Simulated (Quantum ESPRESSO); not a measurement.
## AlAs: band-structure run (part 1 of 2)

The run: band-structure run of AlAs (P6₃mc, 4 atoms in the cell). Method and program: Kohn-Sham DFT of a periodic cell, LDA, GBRV 1.5 LDA, no spin polarisation (Quantum ESPRESSO 7.5).

The structure derives from a Materials Project entry.

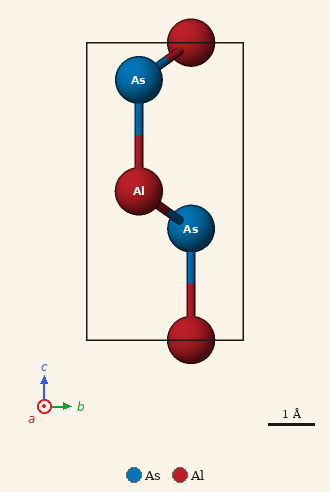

**Figure 1.** The input geometry (ball-and-stick view of the cell of the calculation, along the a axis). An atom can appear more than once, as a periodic image.

Key numbers:

```json
{"quantity": "outcome", "value": "converged"}
{"quantity": "space group (tolerance 0.01 Å)", "value": "P6₃mc (186)"}
{"quantity": "electrons treated", "value": "16"}
{"quantity": "free energy", "value": "−1265.8023 eV"}
{"quantity": "Fermi energy", "value": "5.465 eV"}
{"quantity": "gap on the k-point mesh", "value": "1.63 eV"}
{"quantity": "gap on the band path", "value": "1.58 eV"}
{"quantity": "pressure", "value": "−1.41 GPa"}
{"quantity": "largest force (length of the vector)", "value": "0.005 eV/Å"}
{"quantity": "hardware", "value": "2 threads of AMD EPYC (Zen 3), 192 GiB of memory available, shared host"}
{"quantity": "wall time", "value": "46 s (CPU time 90 s)"}
{"quantity": "peak memory", "value": "0.42 GiB"}
```

Remarks:

Further notes kept with the run: eigenvalues not converged.

Input:
```
&CONTROL
  calculation = 'scf'
  prefix = 'pwscf'
  outdir = './tmp'
  pseudo_dir = './pseudo'
  tprnfor = .true.
  tstress = .true.
  disk_io = 'low'
/
&SYSTEM
  ibrav = 0
  celldm(1) = 8
  nat = 4
  ntyp = 2
  ecutwfc = 45
  ecutrho = 360
  nbnd = 14
  occupations = 'smearing'
  smearing = 'fd'
  degauss = 0.00367493
/
&ELECTRONS
  conv_thr = 8d-10
  electron_maxstep = 120
  mixing_beta = 0.5
/
ATOMIC_SPECIES
As    74.9216 as_lda_v1.uspp.F.UPF
Al    26.9815 al_lda_v1.uspp.F.UPF
CELL_PARAMETERS alat
  0.9454285751389   0.0000000000000   0.0000000000000
 -0.4727142875694   0.8187651635369   0.0000000000000
  0.0000000000000   0.0000000000000   1.5537812438993
ATOMIC_POSITIONS crystal
As     0.6666666667    0.3333333333    0.8753170000
As     0.3333333333    0.6666666667    0.3753170000
Al     0.6666666667    0.3333333333    0.5006830000
Al     0.3333333333    0.6666666667    0.0006830000
K_POINTS automatic
8 8 4 0 0 0
```

File bands.in:
```
&CONTROL
  calculation = 'bands'
  prefix = 'pwscf'
  outdir = './tmp'
  pseudo_dir = './pseudo'
  disk_io = 'low'
  verbosity = 'high'
/
&SYSTEM
  ibrav = 0
  celldm(1) = 8
  nat = 4
  ntyp = 2
  ecutwfc = 45
  ecutrho = 360
  nbnd = 14
  occupations = 'smearing'
  smearing = 'fd'
  degauss = 0.00367493
/
&ELECTRONS
  conv_thr = 1d-08
  electron_maxstep = 120
  mixing_beta = 0.5
  diago_full_acc = .true.
  startingwfc = 'random'
/
ATOMIC_SPECIES
As    74.9216 as_lda_v1.uspp.F.UPF
Al    26.9815 al_lda_v1.uspp.F.UPF
CELL_PARAMETERS alat
  0.9454285751389   0.0000000000000   0.0000000000000
 -0.4727142875694   0.8187651635369   0.0000000000000
  0.0000000000000   0.0000000000000   1.5537812438993
ATOMIC_POSITIONS crystal
As     0.6666666667    0.3333333333    0.8753170000
As     0.3333333333    0.6666666667    0.3753170000
Al     0.6666666667    0.3333333333    0.5006830000
Al     0.3333333333    0.6666666667    0.0006830000
K_POINTS crystal
60
 0.0000000000  0.0000000000  0.0000000000 1
 0.0625000000  0.0000000000  0.0000000000 1
 0.1250000000  0.0000000000  0.0000000000 1
 0.1875000000  0.0000000000  0.0000000000 1
 0.2500000000  0.0000000000  0.0000000000 1
 0.3125000000  0.0000000000  0.0000000000 1
 0.3750000000  0.0000000000  0.0000000000 1
 0.4375000000  0.0000000000  0.0000000000 1
 0.5000000000  0.0000000000  0.0000000000 1
 0.4583333333  0.0833333333  0.0000000000 1
 0.4166666667  0.1666666667  0.0000000000 1
 0.3750000000  0.2500000000  0.0000000000 1
 0.3333333333  0.3333333333  0.0000000000 1
 0.2962962963  0.2962962963  0.0000000000 1
 0.2592592593  0.2592592593  0.0000000000 1
 0.2222222222  0.2222222222  0.0000000000 1
 0.1851851852  0.1851851852  0.0000000000 1
 0.1481481481  0.1481481481  0.0000000000 1
 0.1111111111  0.1111111111  0.0000000000 1
 0.0740740741  0.0740740741  0.0000000000 1
 0.0370370370  0.0370370370  0.0000000000 1
 0.0000000000  0.0000000000  0.0000000000 1
 0.0000000000  0.0000000000  0.1250000000 1
 0.0000000000  0.0000000000  0.2500000000 1
 0.0000000000  0.0000000000  0.3750000000 1
 0.0000000000  0.0000000000  0.5000000000 1
 0.0625000000  0.0000000000  0.5000000000 1
 0.1250000000  0.0000000000  0.5000000000 1
 0.1875000000  0.0000000000  0.5000000000 1
 0.2500000000  0.0000000000  0.5000000000 1
 0.3125000000  0.0000000000  0.5000000000 1
 0.3750000000  0.0000000000  0.5000000000 1
 0.4375000000  0.0000000000  0.5000000000 1
 0.5000000000  0.0000000000  0.5000000000 1
 0.4666666667  0.0666666667  0.5000000000 1
 0.4333333333  0.1333333333  0.5000000000 1
 0.4000000000  0.2000000000  0.5000000000 1
 0.3666666667  0.2666666667  0.5000000000 1
 0.3333333333  0.3333333333  0.5000000000 1
 0.3030303030  0.3030303030  0.5000000000 1
 0.2727272727  0.2727272727  0.5000000000 1
 0.2424242424  0.2424242424  0.5000000000 1
 0.2121212121  0.2121212121  0.5000000000 1
 0.1818181818  0.1818181818  0.5000000000 1
 0.1515151515  0.1515151515  0.5000000000 1
 0.1212121212  0.1212121212  0.5000000000 1
 0.0909090909  0.0909090909  0.5000000000 1
 0.0606060606  0.0606060606  0.5000000000 1
 0.0303030303  0.0303030303  0.5000000000 1
 0.0000000000  0.0000000000  0.5000000000 1
 0.5000000000  0.0000000000  0.5000000000 1
 0.5000000000  0.0000000000  0.3750000000 1
 0.5000000000  0.0000000000  0.2500000000 1
 0.5000000000  0.0000000000  0.1250000000 1
 0.5000000000  0.0000000000  0.0000000000 1
 0.3333333333  0.3333333333  0.0000000000 1
 0.3333333333  0.3333333333  0.1250000000 1
 0.3333333333  0.3333333333  0.2500000000 1
 0.3333333333  0.3333333333  0.3750000000 1
 0.3333333333  0.3333333333  0.5000000000 1
```

Launched with:
```bash
OMP_NUM_THREADS=1 mpirun -n 2 pw.x -nk 2 -in pw.in > pw.out
OMP_NUM_THREADS=1 mpirun -n 2 pw.x -nk 2 -in bands.in > bands.out
```

What the program printed:
```
This program is part of the open-source Quantum ESPRESSO suite
     for quantum simulation of materials; please cite
         "P. Giannozzi et al., J. Phys.:Condens. Matter 21 395502 (2009);
         "P. Giannozzi et al., J. Phys.:Condens. Matter 29 465901 (2017);
         "P. Giannozzi et al., J. Chem. Phys. 152 154105 (2020);
          URL
     in publications or presentations arising from this work. More details at

     Message from routine setup:
     using ibrav=0 with symmetry is DISCOURAGED, use correct ibrav instead

     K-points division:     npool     =       2
     Subspace diagonalization in iterative solution of the eigenvalue problem:
     a serial algorithm will be used

     G-vector sticks info
     --------------------
     sticks:   dense  smooth     PW     G-vecs:    dense   smooth      PW
     Sum        1417     703    211                71115    25079    4007

     Using Slab Decomposition

     bravais-lattice index     =            0
     lattice parameter (alat)  =       8.0000  a.u.
     unit-cell volume          =     615.8117 (a.u.)^3
     number of atoms/cell      =            4
     number of atomic types    =            2
     number of electrons       =        16.00
     number of Kohn-Sham states=           14
     kinetic-energy cutoff     =      45.0000  Ry
     charge density cutoff     =     360.0000  Ry
     scf convergence threshold =      8.0E-10
     mixing beta               =       0.5000
     number of iterations used =            8  plain     mixing
     Exchange-correlation= SLA  PZ   NOGX NOGC
                           (   1   1   0   0   0   0   0)

     celldm(1)=   8.000000  celldm(2)=   0.000000  celldm(3)=   0.000000
     celldm(4)=   0.000000  celldm(5)=   0.000000  celldm(6)=   0.000000

     crystal axes: (cart. coord. in units of alat)
               a(1) = (   0.945429   0.000000   0.000000 )
               a(2) = (  -0.472714   0.818765   0.000000 )
               a(3) = (   0.000000   0.000000   1.553781 )

     reciprocal axes: (cart. coord. in units 2 pi/alat)
               b(1) = (  1.057721  0.610676 -0.000000 )
               b(2) = (  0.000000  1.221351  0.000000 )
               b(3) = (  0.000000 -0.000000  0.643591 )

     PseudoPot. # 1 for As read from file:
     as_lda_v1.uspp.F.UPF
     Pseudo is Ultrasoft + core correction, Zval =  5.0
     Generated by new atomic code, or converted to UPF format
     Using radial grid of  875 points,  6 beta functions with:
                l(1) =   0
                l(2) =   0
                l(3) =   1
                l(4) =   1
                l(5) =   2
                l(6) =   2
     Q(r) pseudized with  8 coefficients,  rinner =    1.300   1.300   1.300
                                                       1.300   1.300

     PseudoPot. # 2 for Al read from file:
     al_lda_v1.uspp.F.UPF
     Pseudo is Ultrasoft + core correction, Zval =  3.0
     Generated by new atomic code, or converted to UPF format
     Using radial grid of  893 points,  3 beta functions with:
                l(1) =   0
                l(2) =   1
                l(3) =   2
     Q(r) pseudized with  8 coefficients,  rinner =    0.900   0.900   0.900
                                                       0.900   0.900

     atomic species   valence    mass     pseudopotential
     As                5.00    74.92160     As( 1.00)
     Al                3.00    26.98150     Al( 1.00)

     12 Sym. Ops. (no inversion) found ( 6 have fractional translation)

   Cartesian axes

     site n.     atom                  positions (alat units)
         1        As     tau(   1) = (   0.4727143   0.2729217   1.3600511  )
         2        As     tau(   2) = (  -0.0000000   0.5458434   0.5831605  )
         3        Al     tau(   3) = (   0.4727143   0.2729217   0.7779519  )
         4        Al     tau(   4) = (  -0.0000000   0.5458434   0.0010612  )

     number of k points=    30  Fermi-Dirac smearing, width (Ry)=  0.0037
                       cart. coord. in units 2pi/alat
        k(    1) = (   0.0000000   0.0000000   0.0000000), wk =   0.0078125
        k(    2) = (   0.0000000   0.0000000   0.1608978), wk =   0.0156250
        k(    3) = (   0.0000000   0.0000000  -0.3217956), wk =   0.0078125
        k(    4) = (   0.0000000   0.1526689   0.0000000), wk =   0.0468750
        k(    5) = (   0.0000000   0.1526689   0.1608978), wk =   0.0937500
        k(    6) = (   0.0000000   0.1526689  -0.3217956), wk =   0.0468750
        k(    7) = (   0.0000000   0.3053379   0.0000000), wk =   0.0468750
        k(    8) = (   0.0000000   0.3053379   0.1608978), wk =   0.0937500
        k(    9) = (   0.0000000   0.3053379  -0.3217956), wk =   0.0468750
        k(   10) = (   0.0000000   0.4580068   0.0000000), wk =   0.0468750
        k(   11) = (   0.0000000   0.4580068   0.1608978), wk =   0.0937500
        k(   12) = (   0.0000000   0.4580068  -0.3217956), wk =   0.0468750
        k(   13) = (   0.0000000  -0.6106757   0.0000000), wk =   0.0234375
        k(   14) = (   0.0000000  -0.6106757   0.1608978), wk =   0.0468750
        k(   15) = (   0.0000000  -0.6106757  -0.3217956), wk =   0.0234375
        k(   16) = (   0.1322152   0.2290034   0.0000000), wk =   0.0468750
        k(   17) = (   0.1322152   0.2290034   0.1608978), wk =   0.0937500
        k(   18) = (   0.1322152   0.2290034  -0.3217956), wk =   0.0468750
        k(   19) = (   0.1322152   0.3816723   0.0000000), wk =   0.0937500
        k(   20) = (   0.1322152   0.3816723   0.1608978), wk =   0.1875000
        k(   21) = (   0.1322152   0.3816723  -0.3217956), wk =   0.0937500
        k(   22) = (   0.1322152   0.5343412   0.0000000), wk =   0.0937500
        k(   23) = (   0.1322152   0.5343412   0.1608978), wk =   0.1875000
        k(   24) = (   0.1322152   0.5343412  -0.3217956), wk =   0.0937500
        k(   25) = (   0.2644303   0.4580068   0.0000000), wk =   0.0468750
        k(   26) = (   0.2644303   0.4580068   0.1608978), wk =   0.0937500
        k(   27) = (   0.2644303   0.4580068  -0.3217956), wk =   0.0468750
        k(   28) = (   0.2644303   0.6106757   0.0000000), wk =   0.0468750
        k(   29) = (   0.2644303   0.6106757   0.1608978), wk =   0.0937500
        k(   30) = (   0.2644303   0.6106757  -0.3217956), wk =   0.0468750

     Dense  grid:    71115 G-vectors     FFT dimensions: (  45,  45,  80)

     Smooth grid:    25079 G-vectors     FFT dimensions: (  36,  36,  54)

     Initial potential from superposition of free atoms

     starting charge      15.9952, renormalised to      16.0000
     Starting wfcs are   16 randomized atomic wfcs

     Self-consistent Calculation

     iteration #  1     ecut=    45.00 Ry     beta= 0.50
     Davidson diagonalization with overlap
     ethr =  1.00E-02,  avg # of iterations =  3.4

     Threshold (ethr) on eigenvalues was too large:
     Diagonalizing with lowered threshold

     Davidson diagonalization with overlap
     ethr =  8.40E-04,  avg # of iterations =  1.2

     total energy              =     -93.01927050 Ry
     estimated scf accuracy    <       0.13639468 Ry

     iteration #  2     ecut=    45.00 Ry     beta= 0.50
     Davidson diagonalization with overlap
     ethr =  8.52E-04,  avg # of iterations =  1.8
```
